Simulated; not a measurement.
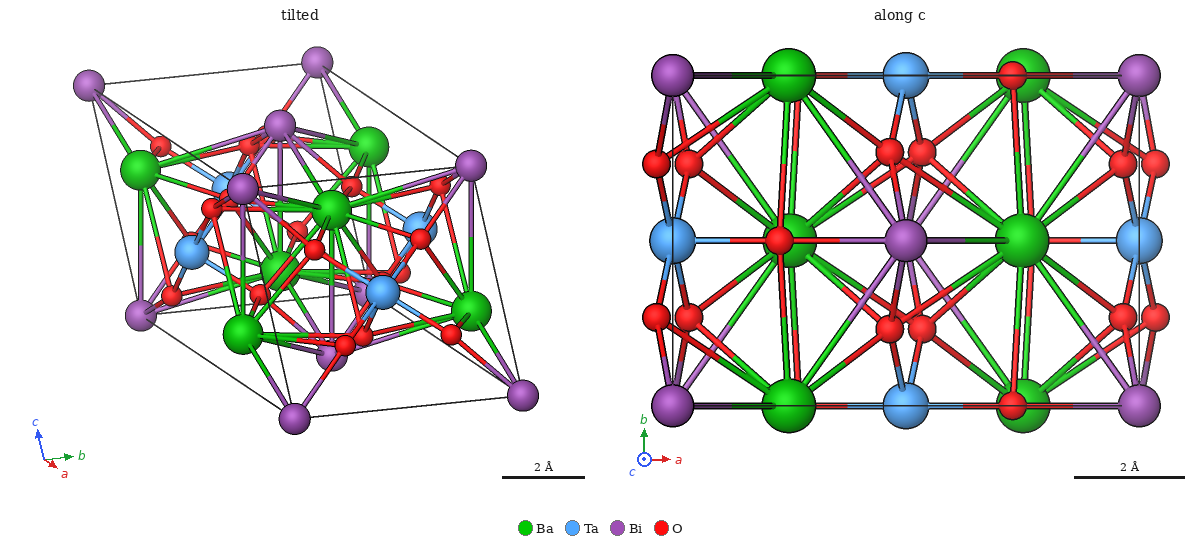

The image is a ball-and-stick drawing of a crystal, viewed slightly off an axis and along the c axis. Lines trace the edges of the conventional unit cell.

Ba₂TaBiO₆, space group C2/m (No. 12), a = 10.461 Å, b = 6.046 Å, c = 6.109 Å, α = 90.00°, β = 125.28°, γ = 90.00°. Provenance: a structure listed in the Materials Project. Earlier steps of the study may have refined or changed the cell and positions. A calculation with the program used it as input.

This one geometry was computed with an electronic-structure code (DFT, plane waves, PAW) at six levels of theory: LDA, HSE06, Hartree-Fock, PBE0, PBE with spin-orbit coupling and dielectric-dependent PBE0 (fraction 1/eps_inf of PBE). It was relaxed beforehand with r2SCAN.

**Which level gives the highest pressure at this volume, and what does that say about its equilibrium volume?**

Highest: PBE with spin-orbit coupling (3.3 GPa), which points to the largest equilibrium volume. Lowest, with the smallest volume: LDA (-5.6 GPa). Levels within 0.5 GPa of each other can't be told apart.

**How does the band gap change with the level of theory?**

PBE with spin-orbit coupling: a gap of 1.94 eV, indirect; LDA: a gap of 2.44 eV, indirect; HSE06: a gap of 3.54 eV, indirect; dielectric-dependent PBE0 (fraction 1/eps_inf of PBE): a gap of 3.75 eV, indirect; PBE0: a gap of 4.25 eV, indirect; Hartree-Fock: a gap of 10.27 eV, indirect.

**Collect the results in a table.**

| level | cutoff (eV) | k-mesh of the run's cell | gap (eV) | pressure (GPa) |
| --- | --- | --- | --- | --- |
| LDA | 420 | 6×6×6 | 2.44 | -5.6 |
| HSE06 | 420 | 4×4×4 | 3.54 | -0.8 |
| Hartree-Fock | 420 | 4×4×4 | 10.27 | 2.7 |
| PBE0 | 420 | 4×4×4 | 4.25 | -0.8 |
| PBE with spin-orbit coupling | 420 | 6×6×6 | 1.94 | 3.3 |
| dielectric-dependent PBE0 (fraction 1/eps_inf of PBE) | 420 | 4×4×4 | 3.75 | 0.3 |

Gaps are taken on the k-mesh or band path of each run.

Time and hardware: 6 timed runs behind this (inputs of 10 atoms) needed 13 s to 2.3 min of wall time each (median 79 s), on 2 threads of AMD EPYC 7R13 (Zen 3), plus one NVIDIA H100 GPU for 5 of the runs. Among them: LDA single point, 13 s on 2 threads; PBE0 single point, 75 s on one NVIDIA H100 GPU, with 2 threads; HSE06 single point, 82 s on one NVIDIA H100 GPU, with 2 threads. This isn't a like-for-like benchmark. The hosts were shared with other jobs. The program was a development build.
